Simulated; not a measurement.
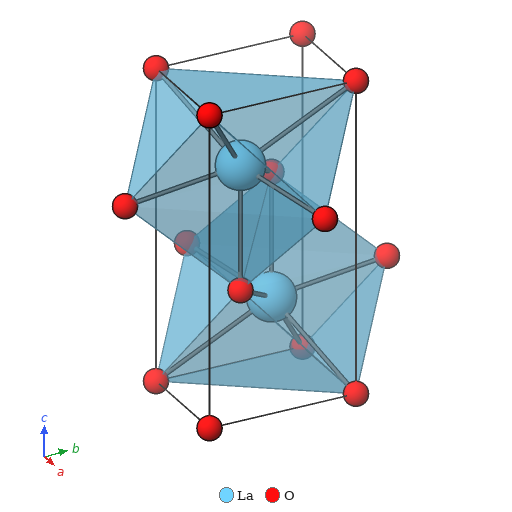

System: La₂O₃, space group P-3m1 (No. 164). The picture shows the conventional cell.

Structure:
```
La O
1.0
     3.93078    0.00000    0.00000
    -1.96539    3.40415    0.00000
     0.00000    0.00000    6.11195
La O
2 3
Direct
  0.33333 0.66667 0.24624
  0.66667 0.33333 0.75376
  0.00000 0.00000 0.00000
  0.33333 0.66667 0.64589
  0.66667 0.33333 0.35411
```

Method: plane-wave DFT, no spin polarisation; energies at scaled volumes of the given cell, shape and fractions fixed, counted from the fit's minimum, third-order Birch-Murnaghan fit. Level: PBE.

- k mesh: 8×8×5
- occupations: Fermi–Dirac
- smearing width: 0.05 eV
- potentials: built-in PAW
- wave cutoff: 420 eV
- density cutoff: 1680 eV

Describe the result: the energy and pressure against volume. The volume takes the values 15.38, 15.70, 16.03, 16.36, 16.68, 17.01, 17.34 Å³/atom.

A third-order Birch–Murnaghan fit gives V0 = 16.59 Å³/atom, B0 = 129 GPa and B′ = 4.2. The energy is 41.10 meV/atom at volume 15.38 Å³/atom and 12.55 meV/atom at 17.34 Å³/atom; the lowest computed point is at volume 16.68 Å³/atom (0.19 meV/atom), in a single well. The pressure falls from 11.58 GPa at volume 15.38 Å³/atom to −5.18 GPa at 17.34 Å³/atom, and changes sign near 16.59 Å³/atom.

```
volume (Å³/atom)  energy (meV/atom)  pressure (GPa)
           15.38              41.10           11.58
           15.70              21.17            8.01
           16.03               8.17            4.79
           16.36               1.38            1.89
           16.68               0.19           -0.71
           17.01               4.11           -3.06
           17.34              12.55           -5.18
```

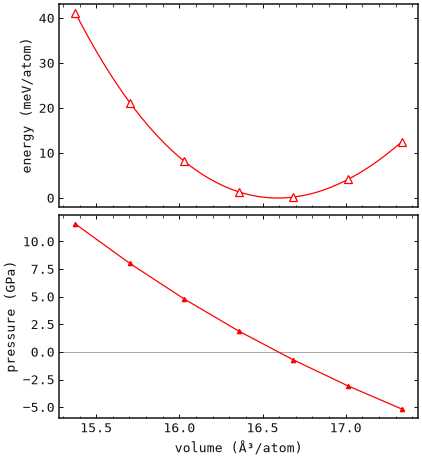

Limits of the calculation: the atomic fractions, and in a volume scan the shape, are frozen while scaling, which makes layered, chain and framework solids too stiff.

Time and hardware: the PBE equation of state behind this (5 atoms in its input) needed 29 s on 2 threads of Intel Xeon Platinum 8259CL (Skylake/Cascade Lake). The host was shared, so the time is rough. The program was a development build.
